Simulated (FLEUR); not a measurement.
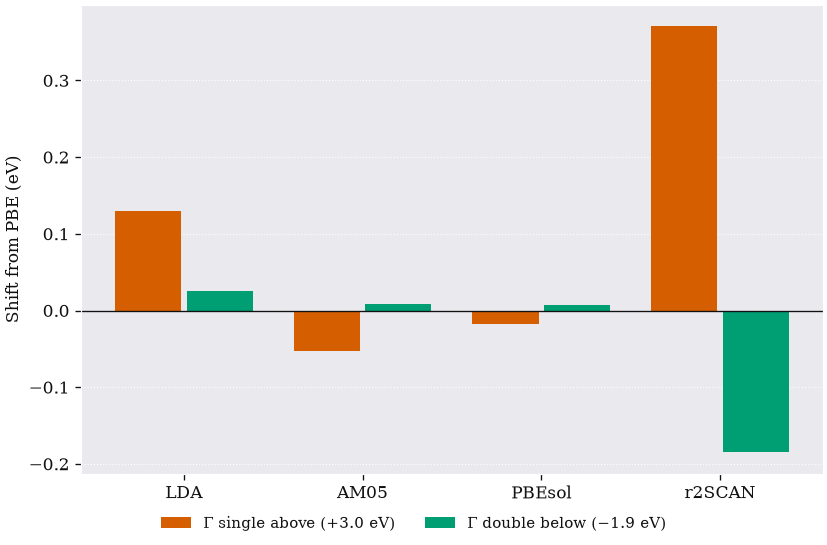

Levels near the Fermi level of Sn, space group I4_1/amd, 2 atoms in the primitive cell (a = 5.880 Å, c = 3.199 Å (tetragonal axes)), a metal, by five methods on one cell, as shifts from PBE. Each level is counted from the Fermi level of its run and named by k point, degeneracy (spin aside) and side; the legend gives its PBE energy.

Which method departs most from PBE, and how?

Answer. r2SCAN: it moves Γ single above by +0.37 eV and Γ double below by −0.18 eV. At these levels the other methods stay within 0.13 eV of PBE.

```csv
method,Γ single above (eV),Γ double below (eV)
LDA,3.12,−1.92
AM05,2.94,−1.94
PBE,2.99,−1.95
PBEsol,2.97,−1.94
r2SCAN,3.36,−2.13
```

Settings. LDA: all-electron, 9×9×9 k mesh, Fermi-Dirac smearing of 0.05 eV (FLEUR). AM05: all-electron, 9×9×9 k mesh, Fermi-Dirac smearing of 0.05 eV (FLEUR). PBE: all-electron, 9×9×9 k mesh, Fermi-Dirac smearing of 0.05 eV (FLEUR). PBEsol: all-electron, 9×9×9 k mesh, Fermi-Dirac smearing of 0.05 eV (FLEUR). r2SCAN: all-electron, 9×9×9 k mesh, Fermi-Dirac smearing of 0.05 eV (FLEUR). No run carries moments or holds spin-orbit coupling.

Spin-orbit coupling is left out, which matters for Sn. The k mesh is thin for a metal, so its Fermi level is uncertain. r2SCAN: the meta-GGA is that of a development version, with a GGA for the radial functions and cores and without core tails. The Fermi levels are those of this mesh and smearing.

Wall times with 2 atoms in the input: r2SCAN equation of state, 62 s; AM05 band structure, 81 s; PBE single point, 93 s; PBEsol single point, 2 min; LDA equation of state, 2.6 min. They ran on one thread of various Arm Neoverse and Intel Xeon processors. Launch command of the longest: `inpgen -f crystal.txt -profile fastHighL; fleur_MPI`. The times give a sense of scale, and aren't a controlled comparison. The hosts were shared with other jobs, which can slow a run.
